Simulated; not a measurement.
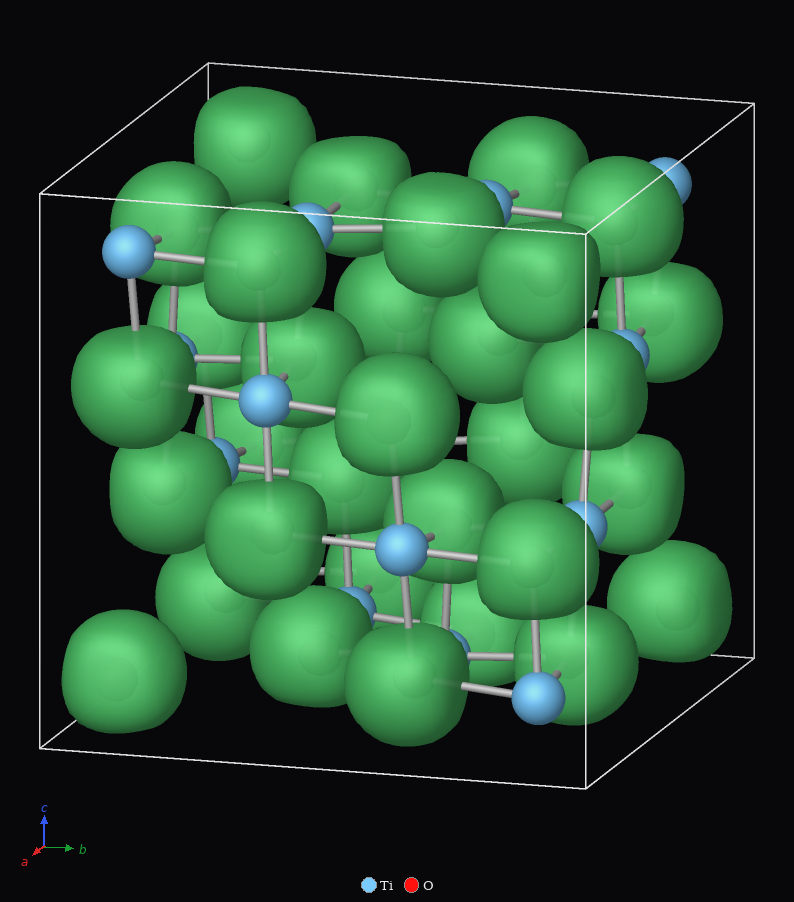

TiO2. Isosurface of the ELF at 0.65 (green), seen slightly off an axis. Only the valence region is drawn (cores and ρ < 0.01 e/Å³ removed). Sticks mark near contacts.

Space group Fd-3m; a cell that goes back to a database of computed crystals (as listed there, or changed since), not necessarily the ambient phase; computed without spin polarisation.

The calculation used an electronic-structure code, DFT r2SCAN, scalar-relativistic, plane waves, PAW.

Core electrons are frozen (PAW), and the valence fields are smoothed inside the atomic spheres.

The calculation's input:

```
crystal:
  lattice:
    - [0.0, 4.178665564, 4.178665564]
    - [4.178665564, 0.0, 4.178665564]
    - [4.178665564, 4.178665564, 0.0]
  atoms:
    - { symbol: Ti, position: [0.625, 0.625, 0.125] }
    - { symbol: Ti, position: [0.125, 0.625, 0.625] }
    - { symbol: Ti, position: [0.625, 0.125, 0.625] }
    - { symbol: Ti, position: [0.625, 0.625, 0.625] }
    - { symbol: O, position: [0.3907766822, 0.3907766822, 0.3907766822] }
    - { symbol: O, position: [0.3907766822, 0.8276699535, 0.3907766822] }
    - { symbol: O, position: [0.3907766822, 0.3907766822, 0.8276699535] }
    - { symbol: O, position: [0.8276699535, 0.3907766822, 0.3907766822] }
    - { symbol: O, position: [0.8592233178, 0.8592233178, 0.4223300465] }
    - { symbol: O, position: [0.4223300465, 0.8592233178, 0.8592233178] }
    - { symbol: O, position: [0.8592233178, 0.4223300465, 0.8592233178] }
    - { symbol: O, position: [0.8592233178, 0.8592233178, 0.8592233178] }
basis:
  ecutwfc: 500
kpoints:
  mp_grid: { grid: [6, 6, 6] }
hamiltonian:
  xc: r2scan
scf:
  occupations: { method: gaussian, width: 0.05 }
output:
  forces: true
  stress: true
  eigenvalues: true
  write_density: true
  write_potential: true
  elf: true
  volumetric_format: npy
```

Command:

```sh
dft run input.yaml --threads 2 --pin off --max-ram 5120MiB --backend cpu --events-out ev --progress --plain --runs-dir out
```

Below, planes, directions and counts refer to the conventional cell (a = 8.36 Å, b = 8.36 Å, c = 8.36 Å, α = 90.00°, β = 90.00°, γ = 90.00°).

**What do the ELF domains correspond to?**

The ELF exceeds this value in 32 regions wrapped around O (the valence shell of each), counted in one cell of 48 atoms. Regions shared between cells count once. Along the contacts the grid gives the following. Ti–O (1.97 Å): the ELF peaks at about 0.80 in the valence shell of O, 0.6 Å from its nucleus, and is about 0.20 at the midpoint; no localised pair shows between them.

**Does the calculation give a band gap?**

It is gapped, with a Kohn–Sham gap of 2.2 eV on the k-point mesh, an upper bound to the gap of this method.

The r2SCAN single point behind this (12 atoms in its input) took 11 s of wall time on 2 threads of AMD EPYC 7R43 (Zen 3), with a peak memory of 0.93 GiB. The host was shared, so the time is rough. The program was a development build.
